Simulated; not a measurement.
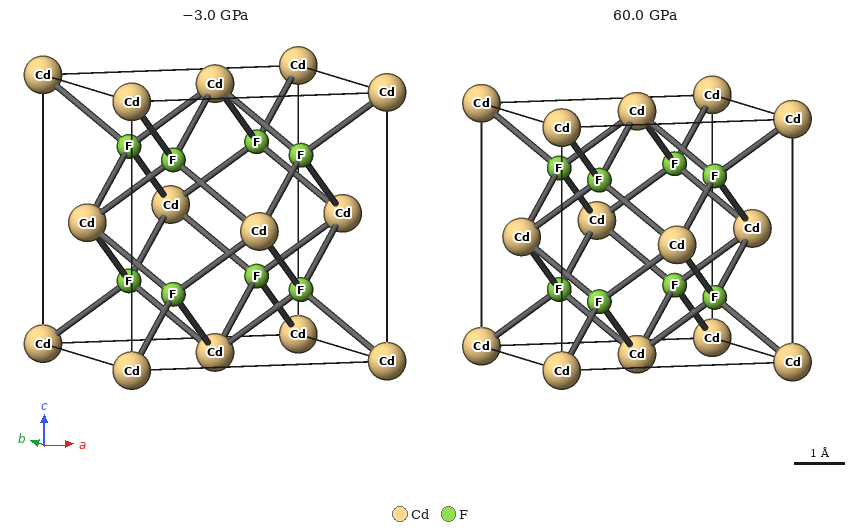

Crystalline CdF2 (set up in Fm-3m), relaxed (cell and atoms) at several target pressures. The picture shows the first and the last member. A ball-and-stick model of the conventional cell (4 times the calculation's cell), seen slightly off an axis. Lengths and directions refer to the drawn axes.

Computed with an electronic-structure code: DFT r2SCAN, scalar-relativistic, plane waves, PAW. (plane-wave cutoff 500 eV; k-point mesh 8 × 8 × 8; occupations gaussian; smearing width 0.02 eV; no spin polarisation; cell and atoms relaxed; force threshold 0.008 eV/Å)

```json
{"pressure (GPa)": "−3.0", "volume (Å³/atom)": "13.413", "a (Å)": "5.440", "band gap (eV)": "3.69"}
{"pressure (GPa)": "0.0", "volume (Å³/atom)": "13.035", "a (Å)": "5.388", "band gap (eV)": "3.79"}
{"pressure (GPa)": "3.0", "volume (Å³/atom)": "12.716", "a (Å)": "5.344", "band gap (eV)": "3.89"}
{"pressure (GPa)": "8.0", "volume (Å³/atom)": "?", "a (Å)": "?", "band gap (eV)": "?"}
{"pressure (GPa)": "15.0", "volume (Å³/atom)": "11.758", "a (Å)": "5.206", "band gap (eV)": "4.18"}
{"pressure (GPa)": "30.0", "volume (Å³/atom)": "10.948", "a (Å)": "5.084", "band gap (eV)": "4.44"}
{"pressure (GPa)": "60.0", "volume (Å³/atom)": "9.904", "a (Å)": "4.917", "band gap (eV)": "4.82"}
```

Question: Fill in the missing row.

Answer: Murnaghan's form V = V₀(1 + B′P/B₀)^(−1/B′), with V₀ = 13.035 Å³ from the row at zero pressure, fits the other rows with B₀ = 115 GPa and B′ = 4.26 (largest miss 0.013 Å³). At 8.0 GPa it gives 13.035 × (1 + 4.26 × 8.0/115)^(−1/4.26) = 12.265 Å³ per atom. The calculation gives 12.265 Å³/atom (a = 5.280 Å). The estimate is right to the digits shown. For the gap a parabola through the rows 0.0, 3.0, 15.0 gives 4.03 eV, and the calculation 4.02 eV (semilocal gaps, lower than measured ones as a rule). From the first member to the last: Cd–F 2.355 → 2.129 Å.

The whole series:

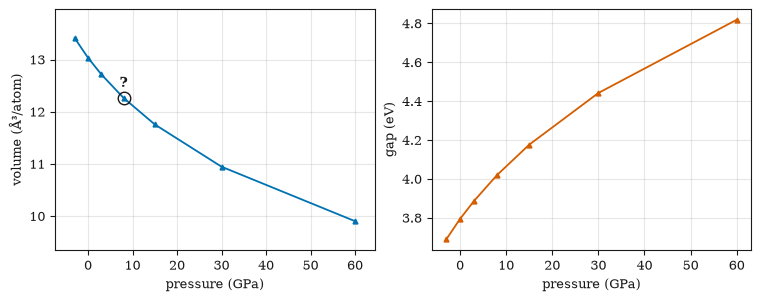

Whether another phase lies lower wasn't checked.

Time and hardware: 7 of the runs behind this (inputs of 3 atoms) took 3 to 10 s of wall time each (median 8.6 s), on 1 to 4 threads of Arm Neoverse V2 or Intel Xeon Platinum 8488C (Sapphire Rapids). For example: r2SCAN cell relaxation, 3 s on 4 threads. Launch command of the longest: `dft run input.yaml --threads 1 --pin off --max-ram 2560MiB --backend cpu --events-out ev --progress --plain --runs-dir out`. The hosts were shared with other jobs. The program was a development build.
